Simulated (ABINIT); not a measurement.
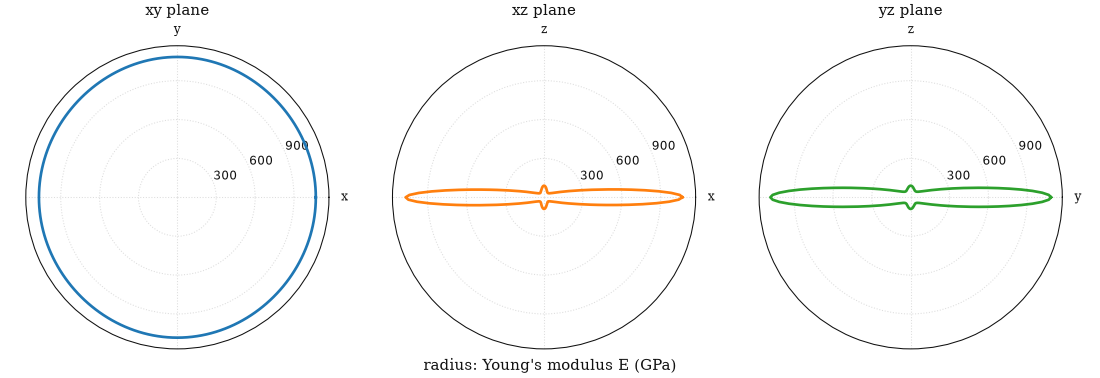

The plot gives the computed Young's modulus as a function of direction in the xy, xz and yz planes.

Calculation (ABINIT 10.8.3): plane-wave DFT, no spin polarisation; elastic constants in Voigt order on the axes of the given cell. Level: LDA.

**For which of these solids was it computed?**
A. KTaO₃, Pm-3m (No. 221), 12.3 Å³/atom
B. CdF₂, Fm-3m (No. 225), 12.4 Å³/atom
C. C, C2/m (No. 12), 8.7 Å³/atom

C, C: E along x, y, z: 1070, 1080, 89.7 GPa. The others give: KTaO₃, E along x, y, z: 464, 464, 464 GPa; CdF₂, E along x, y, z: 153, 153, 153 GPa.

Run times: 3 timed runs behind this (LDA elastic-constant; inputs of 2 to 5 atoms) took 3 to 11 min of wall time each, on 4 MPI ranks of various Arm Neoverse and Intel Xeon processors. The hosts were shared with other jobs.
